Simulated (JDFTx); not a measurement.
# Run report: AlCo, geometry relaxation (part 2 of 2)

AlCo (Pm-3m, 2 atoms in the cell); Kohn-Sham DFT of a periodic cell, LDA, PseudoDojo-SR-PBE-0.5-standard, spin-polarised (JDFTx 1.7.0 (patched build)); cutoff 1306.15 eV, 4×4×4 k-mesh, fermi-dirac of 0.05 eV, collinear spins. The structure derives from a Materials Project entry.

Geometry of the input (Å; fractional positions):
```
2.8194  0.0000  0.0000
0.0000  2.8194  0.0000
0.0000  0.0000  2.8194
Co 0.5000  0.5000  0.5000
Al 0.0000  0.0000  0.0000
```

What the program printed, continued:
```
-------- Electronic minimization -----------
Will mix electronic density at each iteration.
	FillingsUpdate:  mu: +0.556903791  nElectrons: 20.000000  magneticMoment: [ Abs: 0.08213  Tot: +0.07418 ]
	FillingsUpdate:  mu: +0.557267778  nElectrons: 20.000000  magneticMoment: [ Abs: 0.08216  Tot: +0.07421 ]
SCF: Cycle:  0   F: -144.674270510360174   dF: -6.934e-07   |Residual|: 2.377e-04   |deigs|: 5.585e-05
	FillingsUpdate:  mu: +0.557183918  nElectrons: 20.000000  magneticMoment: [ Abs: 0.08201  Tot: +0.07409 ]
SCF: Cycle:  1   F: -144.674270380671203   dF: +1.297e-07   |Residual|: 4.241e-04   |deigs|: 8.968e-05
	FillingsUpdate:  mu: +0.557233321  nElectrons: 20.000000  magneticMoment: [ Abs: 0.08201  Tot: +0.07409 ]
SCF: Cycle:  2   F: -144.674270614890190   dF: -2.342e-07   |Residual|: 7.981e-05   |deigs|: 5.864e-05
	FillingsUpdate:  mu: +0.557236993  nElectrons: 20.000000  magneticMoment: [ Abs: 0.08193  Tot: +0.07403 ]
SCF: Cycle:  3   F: -144.674270618360993   dF: -3.471e-09   |Residual|: 3.025e-05   |deigs|: 2.500e-05
	FillingsUpdate:  mu: +0.557239549  nElectrons: 20.000000  magneticMoment: [ Abs: 0.08176  Tot: +0.07389 ]
SCF: Cycle:  4   F: -144.674270618574297   dF: -2.133e-10   |Residual|: 2.821e-05   |deigs|: 2.325e-05
	FillingsUpdate:  mu: +0.557238667  nElectrons: 20.000000  magneticMoment: [ Abs: 0.08169  Tot: +0.07383 ]
SCF: Cycle:  5   F: -144.674270619009121   dF: -4.348e-10   |Residual|: 1.053e-05   |deigs|: 6.464e-05
SCF: Converged (|Delta E|<1.000000e-09 for 2 iters).

Setting wave functions to eigenvectors of Hamiltonian
# Lattice vectors:
R =
[      5.32702            0            0  ]
[            0      5.32702            0  ]
[            0            0      5.32702  ]
unit cell volume = 151.166

# Strain tensor in Cartesian coordinates:
[ -0.000165255            0            0  ]
[            0 -0.000165255            0  ]
[            0            0 -0.000165255  ]

# Stress tensor in Cartesian coordinates [Eh/a0^3]:
[  2.70542e-05            0            0  ]
[            0  2.70542e-05            0  ]
[            0            0  2.70542e-05  ]

# Ionic positions in lattice coordinates:
ion Co   0.500000000000000   0.500000000000000   0.500000000000000 1
ion Al   0.000000000000000   0.000000000000000   0.000000000000000 1

# Forces in Cartesian coordinates:
force Co  -0.000000000000000  -0.000000000000000   0.000000000000000 1
force Al  -0.000000000000000  -0.000000000000000  -0.000000000000000 1

# Energy components:
   Eewald =      -87.0385520337629259
       EH =       51.3680172892491598
     Eloc =     -140.7932859129117844
      Enl =      -18.3240877844834422
      Exc =      -28.8548805231744687
 Exc_core =       10.3789213606678690
       KE =       68.5902152827730589
-------------------------------------
     Etot =     -144.6736523216425212
       TS =        0.0006182973666111
-------------------------------------
        F =     -144.6742706190091212

LatticeMinimize: Iter:   1  F: -144.674270619009121  |grad|_K:  1.330e-03  alpha:  1.000e+00  linmin: -1.000e+00

#--- Lowdin population analysis ---
# oxidation-state Co +0.391
# magnetic-moments Co +0.075
# oxidation-state Al -0.219
# magnetic-moments Al -0.000

-------- Electronic minimization -----------
Will mix electronic density at each iteration.
	FillingsUpdate:  mu: +0.557238667  nElectrons: 20.000000  magneticMoment: [ Abs: 0.08140  Tot: +0.07357 ]
	FillingsUpdate:  mu: +0.559615897  nElectrons: 20.000000  magneticMoment: [ Abs: 0.08163  Tot: +0.07381 ]
SCF: Cycle:  0   F: -144.674275302261179   dF: -3.129e-05   |Residual|: 1.435e-03   |deigs|: 8.191e-05
	FillingsUpdate:  mu: +0.559114584  nElectrons: 20.000000  magneticMoment: [ Abs: 0.08067  Tot: +0.07303 ]
SCF: Cycle:  1   F: -144.674270297966189   dF: +5.004e-06   |Residual|: 2.544e-03   |deigs|: 4.735e-04
	FillingsUpdate:  mu: +0.559410273  nElectrons: 20.000000  magneticMoment: [ Abs: 0.08067  Tot: +0.07302 ]
SCF: Cycle:  2   F: -144.674278697298519   dF: -8.399e-06   |Residual|: 4.340e-04   |deigs|: 2.854e-04
	FillingsUpdate:  mu: +0.559480080  nElectrons: 20.000000  magneticMoment: [ Abs: 0.07899  Tot: +0.07169 ]
SCF: Cycle:  3   F: -144.674278569345972   dF: +1.280e-07   |Residual|: 5.956e-04   |deigs|: 8.749e-05
	FillingsUpdate:  mu: +0.559447501  nElectrons: 20.000000  magneticMoment: [ Abs: 0.07931  Tot: +0.07192 ]
SCF: Cycle:  4   F: -144.674278781835056   dF: -2.125e-07   |Residual|: 2.548e-04   |deigs|: 4.206e-05
	FillingsUpdate:  mu: +0.559421145  nElectrons: 20.000000  magneticMoment: [ Abs: 0.07893  Tot: +0.07163 ]
SCF: Cycle:  5   F: -144.674278812447369   dF: -3.061e-08   |Residual|: 1.519e-04   |deigs|: 4.134e-05
	FillingsUpdate:  mu: +0.559424270  nElectrons: 20.000000  magneticMoment: [ Abs: 0.07834  Tot: +0.07114 ]
SCF: Cycle:  6   F: -144.674278812975672   dF: -5.283e-10   |Residual|: 1.604e-04   |deigs|: 1.207e-05
	FillingsUpdate:  mu: +0.559428674  nElectrons: 20.000000  magneticMoment: [ Abs: 0.07820  Tot: +0.07100 ]
SCF: Cycle:  7   F: -144.674278819928475   dF: -6.953e-09   |Residual|: 1.211e-04   |deigs|: 1.005e-05
	FillingsUpdate:  mu: +0.559441088  nElectrons: 20.000000  magneticMoment: [ Abs: 0.07775  Tot: +0.07063 ]
SCF: Cycle:  8   F: -144.674278827320364   dF: -7.392e-09   |Residual|: 4.131e-05   |deigs|: 1.850e-05
	FillingsUpdate:  mu: +0.559440431  nElectrons: 20.000000  magneticMoment: [ Abs: 0.07775  Tot: +0.07063 ]
SCF: Cycle:  9   F: -144.674278827906164   dF: -5.858e-10   |Residual|: 3.027e-05   |deigs|: 9.123e-06
	FillingsUpdate:  mu: +0.559438970  nElectrons: 20.000000  magneticMoment: [ Abs: 0.07777  Tot: +0.07065 ]
SCF: Cycle: 10   F: -144.674278828371911   dF: -4.657e-10   |Residual|: 1.296e-05   |deigs|: 8.563e-06
SCF: Converged (|Delta E|<1.000000e-09 for 2 iters).

Setting wave functions to eigenvectors of Hamiltonian
# Lattice vectors:
R =
[      5.32124            0            0  ]
[            0      5.32124            0  ]
[            0            0      5.32124  ]
unit cell volume = 150.674

# Strain tensor in Cartesian coordinates:
[  -0.00125076            0            0  ]
[            0  -0.00125076            0  ]
[            0            0  -0.00125076  ]

# Stress tensor in Cartesian coordinates [Eh/a0^3]:
[  5.18012e-06            0            0  ]
[            0  5.18012e-06            0  ]
[            0            0  5.18012e-06  ]

# Ionic positions in lattice coordinates:
ion Co   0.500000000000000   0.500000000000000   0.500000000000000 1
ion Al  -0.000000000000000   0.000000000000000  -0.000000000000000 1

# Forces in Cartesian coordinates:
force Co   0.000000000000000   0.000000000000000  -0.000000000000000 1
force Al   0.000000000000000  -0.000000000000000   0.000000000000000 1

# Energy components:
   Eewald =      -87.1331512892228943
       EH =       51.3109383304084901
     Eloc =     -140.6447851169254761
      Enl =      -18.3221804580226362
      Exc =      -28.8573043531861977
 Exc_core =       10.3789213962610560
       KE =       68.5939052103687459
-------------------------------------
     Etot =     -144.6736562803189088
       TS =        0.0006225480530079
-------------------------------------
        F =     -144.6742788283719108

LatticeMinimize: Iter:   2  F: -144.674278828371911  |grad|_K:  2.537e-04  alpha:  1.000e+00  linmin: -1.000e+00

#--- Lowdin population analysis ---
# oxidation-state Co +0.391
# magnetic-moments Co +0.072
# oxidation-state Al -0.219
# magnetic-moments Al -0.000

-------- Electronic minimization -----------
Will mix electronic density at each iteration.
	FillingsUpdate:  mu: +0.559438970  nElectrons: 20.000000  magneticMoment: [ Abs: 0.07771  Tot: +0.07060 ]
	FillingsUpdate:  mu: +0.559954595  nElectrons: 20.000000  magneticMoment: [ Abs: 0.07776  Tot: +0.07065 ]
SCF: Cycle:  0   F: -144.674279022216240   dF: -1.508e-06   |Residual|: 2.868e-04   |deigs|: 7.077e-06
	FillingsUpdate:  mu: +0.559854100  nElectrons: 20.000000  magneticMoment: [ Abs: 0.07758  Tot: +0.07050 ]
SCF: Cycle:  1   F: -144.674278835495301   dF: +1.867e-07   |Residual|: 5.203e-04   |deigs|: 9.522e-05
	FillingsUpdate:  mu: +0.559912972  nElectrons: 20.000000  magneticMoment: [ Abs: 0.07758  Tot: +0.07050 ]
SCF: Cycle:  2   F: -144.674279181899351   dF: -3.464e-07   |Residual|: 1.093e-04   |deigs|: 5.735e-05
	FillingsUpdate:  mu: +0.559924976  nElectrons: 20.000000  magneticMoment: [ Abs: 0.07734  Tot: +0.07031 ]
SCF: Cycle:  3   F: -144.674279184967645   dF: -3.068e-09   |Residual|: 7.042e-05   |deigs|: 1.579e-05
	FillingsUpdate:  mu: +0.559920701  nElectrons: 20.000000  magneticMoment: [ Abs: 0.07730  Tot: +0.07027 ]
SCF: Cycle:  4   F: -144.674279188812079   dF: -3.844e-09   |Residual|: 3.313e-05   |deigs|: 6.548e-06
	FillingsUpdate:  mu: +0.559917971  nElectrons: 20.000000  magneticMoment: [ Abs: 0.07717  Tot: +0.07016 ]
SCF: Cycle:  5   F: -144.674279189326086   dF: -5.140e-10   |Residual|: 1.990e-05   |deigs|: 6.486e-06
	FillingsUpdate:  mu: +0.559918831  nElectrons: 20.000000  magneticMoment: [ Abs: 0.07706  Tot: +0.07007 ]
SCF: Cycle:  6   F: -144.674279189437158   dF: -1.111e-10   |Residual|: 1.717e-05   |deigs|: 3.793e-06
SCF: Converged (|Delta E|<1.000000e-09 for 2 iters).

Setting wave functions to eigenvectors of Hamiltonian
# Lattice vectors:
R =
[      5.31997            0            0  ]
[            0      5.31997            0  ]
[            0            0      5.31997  ]
unit cell volume = 150.566

# Strain tensor in Cartesian coordinates:
[  -0.00148837            0            0  ]
[            0  -0.00148837            0  ]
[            0            0  -0.00148837  ]

# Stress tensor in Cartesian coordinates [Eh/a0^3]:
[  1.57121e-06            0            0  ]
[            0  1.57121e-06            0  ]
[            0            0  1.57121e-06  ]

# Ionic positions in lattice coordinates:
ion Co   0.500000000000000   0.500000000000000   0.500000000000000 1
ion Al  -0.000000000000000   0.000000000000000  -0.000000000000000 1

# Forces in Cartesian coordinates:
force Co  -0.000000000000000   0.000000000000000   0.000000000000000 1
force Al  -0.000000000000000  -0.000000000000000  -0.000000000000000 1

# Energy components:
   Eewald =      -87.1538857396980262
       EH =       51.2987398325174766
     Eloc =     -140.6126944444562241
      Enl =      -18.3218770623476246
      Exc =      -28.8578782447707809
 Exc_core =       10.3789214047112797
       KE =       68.5950183881210620
-------------------------------------
     Etot =     -144.6736558659227967
       TS =        0.0006233235143576
-------------------------------------
        F =     -144.6742791894371578

LatticeMinimize: Iter:   3  F: -144.674279189437158  |grad|_K:  7.691e-05  alpha:  1.000e+00  linmin: -1.000e+00

#--- Lowdin population analysis ---
# oxidation-state Co +0.391
# magnetic-moments Co +0.071
# oxidation-state Al -0.218
# magnetic-moments Al -0.000

-------- Electronic minimization -----------
Will mix electronic density at each iteration.
	FillingsUpdate:  mu: +0.559918831  nElectrons: 20.000000  magneticMoment: [ Abs: 0.07702  Tot: +0.07004 ]
	FillingsUpdate:  mu: +0.560127776  nElectrons: 20.000000  magneticMoment: [ Abs: 0.07704  Tot: +0.07006 ]
SCF: Cycle:  0   F: -144.674279137385128   dF: -1.960e-07   |Residual|: 1.727e-04   |deigs|: 3.058e-06
	FillingsUpdate:  mu: +0.560067923  nElectrons: 20.000000  magneticMoment: [ Abs: 0.07694  Tot: +0.06997 ]
SCF: Cycle:  1   F: -144.674279070217580   dF: +6.717e-08   |Residual|: 2.993e-04   |deigs|: 5.737e-05
	FillingsUpdate:  mu: +0.560103465  nElectrons: 20.000000  magneticMoment: [ Abs: 0.07694  Tot: +0.06997 ]
SCF: Cycle:  2   F: -144.674279189022116   dF: -1.188e-07   |Residual|: 4.406e-05   |deigs|: 3.456e-05
	FillingsUpdate:  mu: +0.560104575  nElectrons: 20.000000  magneticMoment: [ Abs: 0.07691  Tot: +0.06995 ]
SCF: Cycle:  3   F: -144.674279189997804   dF: -9.757e-10   |Residual|: 2.582e-05   |deigs|: 3.099e-06
	FillingsUpdate:  mu: +0.560106818  nElectrons: 20.000000  magneticMoment: [ Abs: 0.07677  Tot: +0.06984 ]
SCF: Cycle:  4   F: -144.674279190227963   dF: -2.302e-10   |Residual|: 2.180e-05   |deigs|: 3.812e-06
SCF: Converged (|Delta E|<1.000000e-09 for 2 iters).

Setting wave functions to eigenvectors of Hamiltonian
# Lattice vectors:
R =
[      5.31948            0            0  ]
[            0      5.31948            0  ]
[            0            0      5.31948  ]
unit cell volume = 150.525

# Strain tensor in Cartesian coordinates:
[  -0.00157985            0            0  ]
[            0  -0.00157985            0  ]
[            0            0  -0.00157985  ]

# Stress tensor in Cartesian coordinates [Eh/a0^3]:
[ -1.84258e-06            0            0  ]
[            0 -1.84258e-06            0  ]
[            0            0 -1.84258e-06  ]

# Ionic positions in lattice coordinates:
ion Co   0.500000000000000   0.500000000000000   0.500000000000000 1
ion Al  -0.000000000000000   0.000000000000000  -0.000000000000000 1

# Forces in Cartesian coordinates:
force Co  -0.000000000000000   0.000000000000000  -0.000000000000000 1
force Al   0.000000000000000  -0.000000000000000  -0.000000000000000 1

# Energy components:
   Eewald =      -87.1618708853257260
       EH =       51.2936056062949888
     Eloc =     -140.5997015856474945
      Enl =      -18.3216128510489575
      Exc =      -28.8580411469057729
 Exc_core =       10.3789214080277876
       KE =       68.5950439538762140
-------------------------------------
     Etot =     -144.6736555007289553
       TS =        0.0006236894990086
-------------------------------------
        F =     -144.6742791902279635

LatticeMinimize: Iter:   4  F: -144.674279190227963  |grad|_K:  9.017e-05  alpha:  1.000e+00  linmin:  1.000e+00
LatticeMinimize: Converged (|Delta F|<1.000000e-06 for 2 iters).

#--- Lowdin population analysis ---
# oxidation-state Co +0.391
# magnetic-moments Co +0.071
# oxidation-state Al -0.218
# magnetic-moments Al -0.000

Dumping 'run.eigStats' ...
	eMin: -2.919406 at state 0 ( [ +0.000000 +0.000000 +0.000000 ] spin 1 )
	HOMO: +0.552099 at state 19 ( [ +0.500000 +0.500000 +0.500000 ] spin -1 )
	mu  : +0.560107
	LUMO: +0.561060 at state 4 ( [ +0.000000 +0.250000 +0.500000 ] spin 1 )
	eMax: +1.369846 at state 10 ( [ +0.000000 +0.000000 +0.000000 ] spin -1 )
	HOMO-LUMO gap: +0.008961
	Optical gap  : +0.014043 at state 18 ( [ +0.250000 +0.500000 +0.500000 ] spin -1 )
Done!
```

Trajectory as extended XYZ (Å, eV, eV/Å), 5 frames, from step=0 to step=4:
```
2
Lattice="2.8194 0.0000 0.0000 0.0000 2.8194 0.0000 0.0000 0.0000 2.8194" Properties=species:S:1:pos:R:3:forces:R:3 step=0 energy=-3936.78740
Co    1.4097    1.4097    1.4097    0.0000   0.0000   0.0000
Al    0.0000    0.0000    0.0000    0.0000   0.0000   0.0000
2
Lattice="2.8189 0.0000 0.0000 0.0000 2.8189 0.0000 0.0000 0.0000 2.8189" Properties=species:S:1:pos:R:3:forces:R:3 step=1 energy=-3936.78746
Co    1.4095    1.4095    1.4095    0.0000   0.0000   0.0000
Al    0.0000    0.0000    0.0000    0.0000   0.0000   0.0000
2
Lattice="2.8159 0.0000 0.0000 0.0000 2.8159 0.0000 0.0000 0.0000 2.8159" Properties=species:S:1:pos:R:3:forces:R:3 step=2 energy=-3936.78768
Co    1.4079    1.4079    1.4079    0.0000   0.0000   0.0000
Al    0.0000    0.0000    0.0000    0.0000   0.0000   0.0000
2
Lattice="2.8152 0.0000 0.0000 0.0000 2.8152 0.0000 0.0000 0.0000 2.8152" Properties=species:S:1:pos:R:3:forces:R:3 step=3 energy=-3936.78769
Co    1.4076    1.4076    1.4076    0.0000   0.0000   0.0000
Al    0.0000    0.0000    0.0000    0.0000   0.0000   0.0000
2
Lattice="2.8149 0.0000 0.0000 0.0000 2.8149 0.0000 0.0000 0.0000 2.8149" Properties=species:S:1:pos:R:3:forces:R:3 step=4 energy=-3936.78769
Co    1.4075    1.4075    1.4075    0.0000   0.0000   0.0000
Al    0.0000    0.0000    0.0000    0.0000   0.0000   0.0000
```

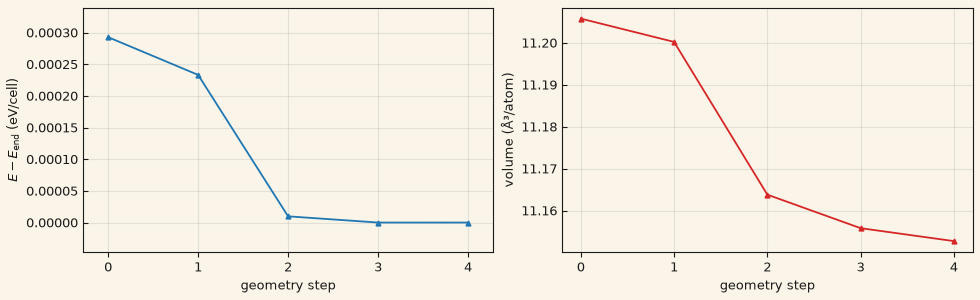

Fig. 1: Progress of the relaxation, step by step (steps are counted from 0). No atom moves by more than 0.005 Å relative to the cell. Cell: a = b = c 2.819 → 2.815 Å (−0.2 %). Volume −0.5 %. The space group stays Pm-3m (No. 221). The energy falls by 0.3 meV per cell of the calculation in 4 geometry steps. All forces vanish by symmetry, so only the cell relaxes.

Summary:

- outcome: converged
- space group (tolerance 0.01 Å): Pm-3m (221)
- electrons treated: 20
- free energy: −3936.7877 eV
- Fermi energy: 15.241 eV
- gap on the k-point mesh: none (metallic)
- net moment of the cell: 0.07 μB
- integrated absolute moment: 0.08 μB
- pressure: 0.05 GPa
- final volume: 22.31 Å³
- largest force (length of the vector) at the end: under 0.001 eV/Å
- final cell: a = 2.815 Å, b = 2.815 Å, c = 2.815 Å, α = 90.00°, β = 90.00°, γ = 90.00°
- hardware: 1 thread of Intel Xeon @ 2.90GHz (Ice Lake), 192 GiB of memory available, shared host

Notes:

Notes on the run: WARNING: this pseudopotential is for another kind of functional than that of the calculation, 'lda-PW'. Points of doubt noted for this run: coarse mesh. The k-point mesh is coarse for a cell of this size, so the results may not be converged.
